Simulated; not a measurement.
# Energy of CsCl along a shift of atoms along one path

System: CsCl (2 atoms in the cell).
Method: DFT r2SCAN, scalar-relativistic, plane waves, PAW, no spin polarisation.

The 8 runs differ only in the geometry, by a shift of atoms along one path in a fixed cell. The shift s is measured from run 5: Cl2 moves along the Cartesian direction (0.00, 0.00, −1.00). The structure derives from an entry of the Crystallography Open Database.

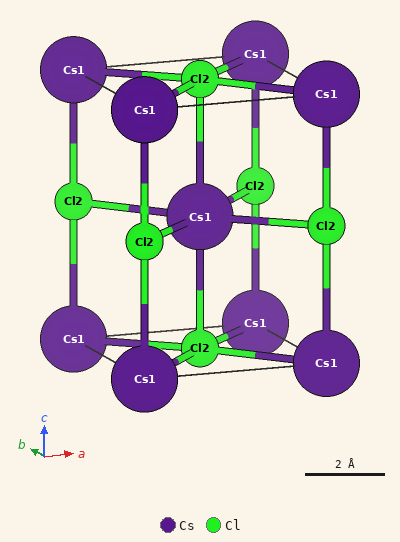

Figure 1. The structure of run 5 (ball-and-stick view of the cell 2 times as large as that of the calculation, set on its symmetry axes, seen slightly off an axis; atoms are numbered from 1 in the order of the input).

**Input of run 5**
```yaml
crystal:
  lattice:
    - [0.0, 3.5069378878, 3.5069378878]
    - [3.5069378878, 0.0, 3.5069378878]
    - [3.5069378878, 3.5069378878, 0.0]
  atoms:
    - { symbol: Cs, position: [0.0, 0.0, 0.0] }
    - { symbol: Cl, position: [0.4893069107, 0.4893069107, 0.5106930893] }
basis:
  ecutwfc: 500
kpoints:
  mp_grid: { grid: [6, 6, 6] }
hamiltonian:
  xc: r2scan
scf:
  occupations: { method: gaussian, width: 0.05 }
output:
  forces: true
  stress: true
  eigenvalues: true
```

Lattice vectors (Å) and fractional positions of run 5:
```
   0.000000    3.506938    3.506938
   3.506938    0.000000    3.506938
   3.506938    3.506938    0.000000
Cs  0.000000  0.000000  0.000000
Cl  0.489307  0.489307  0.510693
```

Run 7 differs from it as follows:
```diff
-    - { symbol: Cl, position: [0.4893069107, 0.4893069107, 0.5106930893] }
+    - { symbol: Cl, position: [0.4786138214, 0.4786138214, 0.5213861786] }
```

**Results, with one run withheld**

```csv
run,shift s of Cl2 (Å),"free energy per atom, from the lowest run given (meV)",pressure (GPa),gap on the mesh (eV),force along the path (eV/Å)
1,−0.2750,10.64,0.13,5.46,0.228
2,−0.1750,2.43,0.00,5.47,0.105
3,−0.0500,0.00,−0.04,5.47,−0.026
4,−0.0250,0.48,−0.03,5.47,−0.051
5,0.0000,1.29,−0.02,5.47,−0.078
6,0.0500,3.92,0.02,5.47,−0.133
7,0.0750,?,?,?,?
8,0.1000,8.00,0.09,5.47,−0.195
```

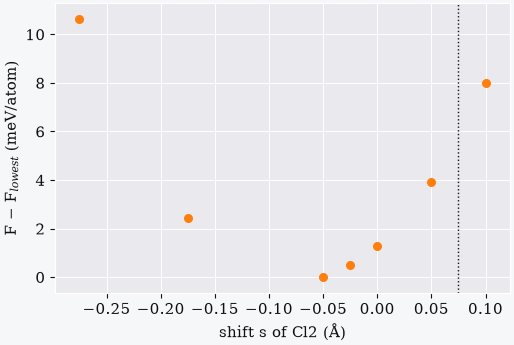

Figure 2. Free energy per atom of the runs given; the dotted line marks run 7.

Estimate the energy of run 7 from the others.

A cubic polynomial in the coordinate, fitted to the 7 runs given, misses them by at most 0.06 meV per atom. With x = s + 0.0536, it reads F = −0.093628 + 11.758 x + 267.97 x² − 17.792 x³ (meV per atom). At run 7 it gives 5.81 meV per atom, and the run itself gives 5.77. The slope of the fit gives a force −dF/ds of −0.160 eV/Å along the path (summed over the atoms that move), and the printed forces give −0.163 eV/Å. The fit has its minimum at s = −0.0755 Å.

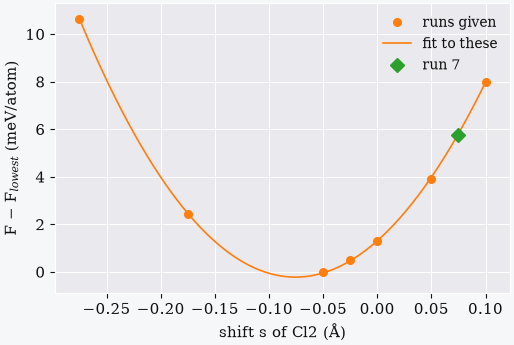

Figure 3. The fit and the withheld run.

**Output, shortened to warnings, some set-up lines, iterations and results (run 7)**
```
Basis set: ecut = 500 eV, 2133 PW (Γ), exchange–correlation on 160×160×160 points (64 copies of the dense FFT grid, shifted against one another)
Symmetry: 8 space group operations
k-points: 30 of 216 (time reversal used)
Initial density: superposition of atomic densities (neutral atoms: chi_scale 0, normalization atom), corrected by the library's trained network
[...]
SCF iter   1: F=—  HF=-6773.896581 eV  |F-HF|=—  |Δ(HF+E_count)|=         —  Δρ=3.35e-3  dr2=7.31e-3  dr2_τ=1.27e-3  ethr=1.77e-3  ⟨swp⟩=8.0  Hψ=2606  notcnv=0
SCF iter   2: F=—  HF=-6773.918548 eV  |F-HF|=—  |Δ(HF+E_count)|=   2.20e-2  Δρ=1.39e-3  dr2=9.64e-4  dr2_τ=9.09e-5  ethr=4.57e-5  ⟨swp⟩=2.0  Hψ=948  notcnv=0
SCF iter   3: F=—  HF=-6773.918643 eV  |F-HF|=—  |Δ(HF+E_count)|=   9.48e-5  Δρ=4.50e-4  dr2=1.30e-4  dr2_τ=2.59e-5  ethr=6.03e-6  ⟨swp⟩=2.8  Hψ=624  notcnv=0
SCF iter   4: F=—  HF=-6773.918639 eV  |F-HF|=—  |Δ(HF+E_count)|=   3.74e-6  Δρ=1.37e-4  dr2=8.76e-6  dr2_τ=9.51e-7  ethr=8.13e-7  ⟨swp⟩=2.0  Hψ=484  notcnv=0
SCF iter   5: F=—  HF=-6773.918644 eV  |F-HF|=—  |Δ(HF+E_count)|=   5.22e-6  Δρ=1.90e-5  dr2=2.61e-7  dr2_τ=1.52e-8  ethr=5.48e-8  ⟨swp⟩=2.4  Hψ=600  notcnv=0
SCF iter   6: F=-6773.918644 eV  HF=-6773.918644 eV  |F-HF|=3.31e-9  |Δ(HF+E_count)|=   2.62e-7  Δρ=3.02e-6  dr2=9.28e-9  dr2_τ=6.41e-10  ethr=6.25e-10  ⟨swp⟩=6.2  Hψ=1870  …
SCF 1 converged in 6 iterations: F = -6773.918644 eV  dr2 = 9.28e-9
SCF converged after 6 iterations
Free energy (F): -6773.918644 eV
Harris-Foulkes:  -6773.918644 eV  (|F-HF|=3.31e-9)
Internal energy: -6773.918644 eV  (E = F + TS)
E sigma→0 (E₀):  -6773.918644 eV
Fermi energy:    3.481465 eV
--- Per-component energies (eV) ---
  E_band       = -88.466845
  E_kinetic    = 304.035934
  E_local      = -536.224788  (includes V_loc(G=0)·N_el)
  E_nonlocal   = 57.479476
  E_hartree    = 180.687948
  E_xc         = -267.732918
  E_vxc        = -274.154938  (∫ρ·V_xc dr)
  E_paw        = -5759.796120  (= ΣΔE_a)
  E_vpaw       = -15.036354  (= ΣTr[D̂ρ^β])
  E_aug_tail   = 0.000037  (compensation charges beyond the density's cutoff)
  E_vtau       = 14.058789  (kinetic-family band-sum trace: ∫τ·v_τ [+ j·A + Jᵃ·Aᵃ] dr)
  E_ewald      = -752.281685
  E_core_change = -0.086528  (= ΣΔE_core)
  E_smearing   = -0.000000  (= −TS)
  E_closure    = 0.000000  (closes the sum)
  Σ components = -6773.918644   (vs F -6773.918644, Δ=0.00e0)
--- Forces (eV/Å), atoms counted from 1 ---
  atom   1  Cs    -0.00000000     0.00000000    -0.16308235
  atom   2  Cl     0.00000000     0.00000000     0.16307679
  max |Σ_I F_I| component: 5.56e-6 eV/Å
--- Stress (GPa, compression-positive) ---
       -0.065054       0.000000       0.000000
        0.000000      -0.065054       0.000000
        0.000000       0.000000       0.284482
  P = ⅓ Tr σ = 0.0515 GPa (0.515 kbar)
```

Cost: 8 timed runs behind this (r2SCAN single point; inputs of 2 atoms) needed 9 to 10 s of wall time each (median 9.4 s), on one thread (processor not recorded). The program was a development build.
